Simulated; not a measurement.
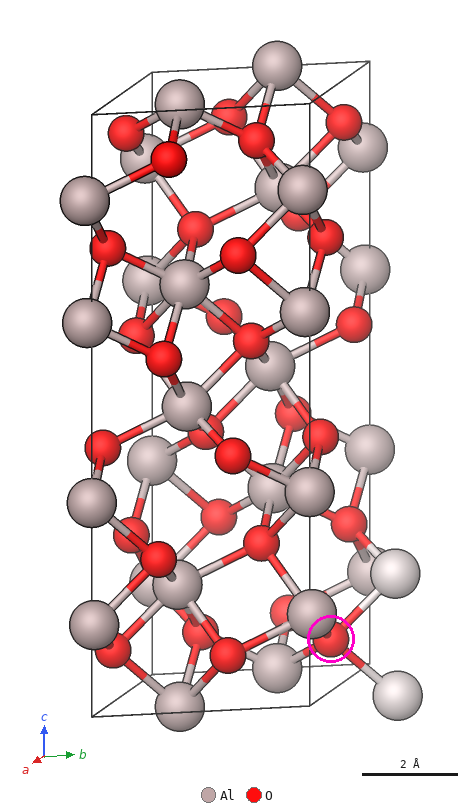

The image is a ball-and-stick drawing of a crystal, viewed slightly off an axis. One drawn cell (a repeat of the simulation cell) is framed, with atoms on its boundary repeated. The neighbours of the ringed atom that lie outside the box are added in fainter colours.

The composition is Al2O3.

Question: What is Al bonded to?

Answer: Each Al has six O in a distorted octahedral arrangement at about 1.7 to 2.0 Å. Some metal-metal contacts may not be counted.

Question: Give the element and the coordination of the marked atom.

Answer: It is an oxygen atom, bonded to four Al at about 1.7 to 2.0 Å.

Question: In how many dimensions do the bonds extend?

Answer: The bonds build a three-dimensional framework.

Question: What pseudo-symmetry does the cell have?

Answer: Strictly the space group is P-1 (No. 2, within 0.01 Å). It is a distorted form of a rhombohedral (trigonal R) structure, space group R-3c (No. 167) within 0.45 Å: corundum.

Its origin is a structure as deposited in the Crystallography Open Database. The cell was then strained or its atoms displaced on purpose. The program was used for an electronic-structure calculation on it.

At this level of theory the run's own cell isn't at rest (forces up to 3.5 eV/Å), so its distances can differ from those at equilibrium, the more so the softer the solid.

Timing: the r2SCAN single point behind this (10 atoms in its input) took 23 s of wall time on 2 threads of Intel Xeon Platinum 8175M (Skylake/Cascade Lake), with a peak memory of 0.82 GiB. The command was `dft run input.yaml --threads 2 --pin off --max-ram 5120MiB --backend cpu --events-out ev --progress --plain --runs-dir out`. The host was shared, and the program was a development build.
